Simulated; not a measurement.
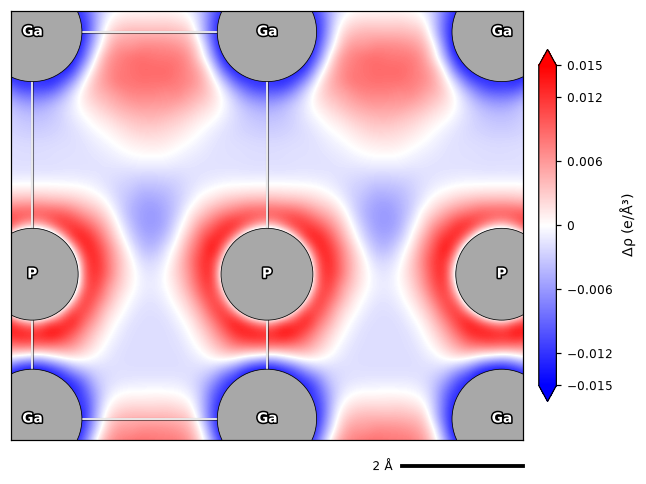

GaP. Difference of the valence pseudo-densities of two functionals at the same geometry, on the (010) plane of the calculation cell: RPBE less LDA.

Both computed with an electronic-structure code (plane waves, PAW), on the same k-point mesh. Grey discs cover the atomic cores.

```
Ga P
1.0
     3.86716    0.00000    0.00000
    -1.93358    3.34906    0.00000
     0.00000    0.00000    6.37487
Ga P
2 2
Direct
  0.33333 0.66667 0.00005
  0.66667 0.33333 0.50005
  0.33333 0.66667 0.37395
  0.66667 0.33333 0.87395
```

### What does the difference map show?

Against LDA, RPBE gives less density around Ga (−0.007 e/Å³ on average at 1.0 Å from the nucleus), more density around P (+0.010 e/Å³ on average at 0.9 Å from the nucleus) and a change of +0.008 e/Å³ at the midpoint of Ga–P.

Timing: two timed runs behind this (inputs of 4 atoms) took 3.6 s of wall time each, on 2 threads of Arm Neoverse V1. The hosts were shared with other jobs. The program was a development build.
